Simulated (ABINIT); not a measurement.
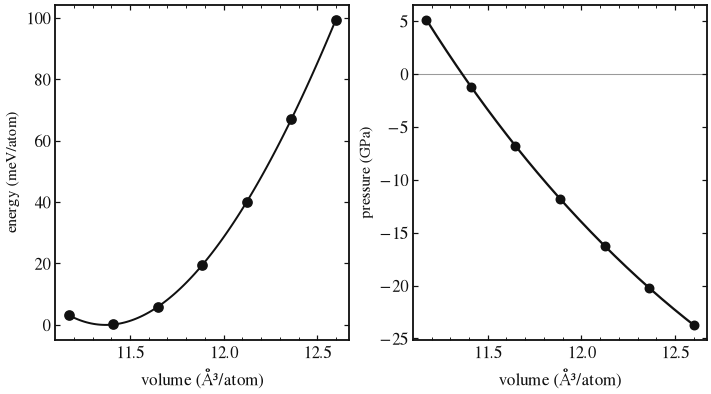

Plotted: energy and pressure against volume for RuN, space group F-43m (No. 216).

The given structure:
```yaml
crystal:
  lattice:
    - [0.00000, 2.28214, 2.28214]
    - [2.28214, 0.00000, 2.28214]
    - [2.28214, 2.28214, 0.00000]
  atoms:
    - { symbol: Ru, position: [0.00000, 0.00000, 0.00000] }
    - { symbol: N, position: [0.25000, 0.25000, 0.25000] }
```

Method: plane-wave DFT, no spin polarisation; energies at scaled volumes of the given cell, shape and fractions fixed, counted from the fit's minimum, third-order Birch-Murnaghan fit (ABINIT 10.8.3). Level: PBEsol.

- k mesh: 10×10×10
- occupations: Fermi–Dirac
- smearing width: 0.05 eV
- potentials: JTH PAW PBE v2.0
- wave cutoff: 707.5 eV
- program settings: ecut fine grid 1306.15 eV

### How stiff is the solid, and where is its volume at rest?

A third-order Birch–Murnaghan fit gives V0 = 11.37 Å³/atom, B0 = 290 GPa and B′ = 4.5.

### Read off the course of the pressure.

It falls from 5.12 GPa at volume 11.17 Å³/atom to −23.72 GPa at 12.60 Å³/atom, and changes sign near 11.37 Å³/atom.

Keep in mind: pressures at fixed basis lie under the slope of the energies.

Run time: the PBEsol equation of state behind this (2 atoms in its input) took 5.1 min of wall time on one thread of Arm Neoverse N1. The command was `abinit run.abi > log 2>&1`. The host was shared with other jobs, which can slow a run.
